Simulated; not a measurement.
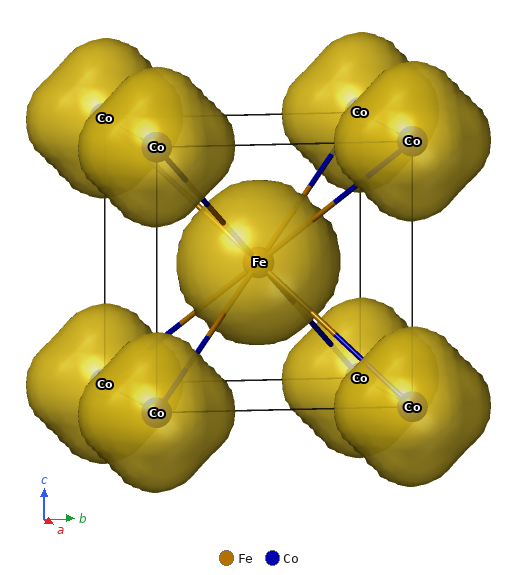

*FeCo. Isosurface of the magnetisation density (up minus down) at +0.15 e/Å³ (yellow), seen slightly off an axis. Sticks mark near contacts.*

Space group P4/mmm; a point of a scan over the structure, not its minimum; changed on purpose from its base cell (mode 6 frozen in at +0.000 Å, normal strain along z +0.0233); computed pressure about −5 GPa in this cell; the SCF solution may not be the lowest one; PAW files of the earlier set (soft_1); spin-polarised.

Computed with an electronic-structure code, DFT LDA, scalar-relativistic, plane waves, PAW.

Core electrons are frozen (PAW), and the valence fields are smoothed inside the atomic spheres.

Question: Which atoms carry the moments, and with what signs?

Answer: The largest spin moments sit on Fe: +2.6 μB; Co: +1.8 μB in one cell of 2 atoms: parallel moments (a ferromagnetic arrangement) in this solution. The cell of the calculation (2 atoms) carries 4.4 μB of net spin moment.

Time and hardware: the LDA single point behind this (2 atoms in its input) took 51 s of wall time on 2 threads of Arm Neoverse N1, with a peak memory of 0.66 GiB. The host was shared with other jobs. The program was a development build.
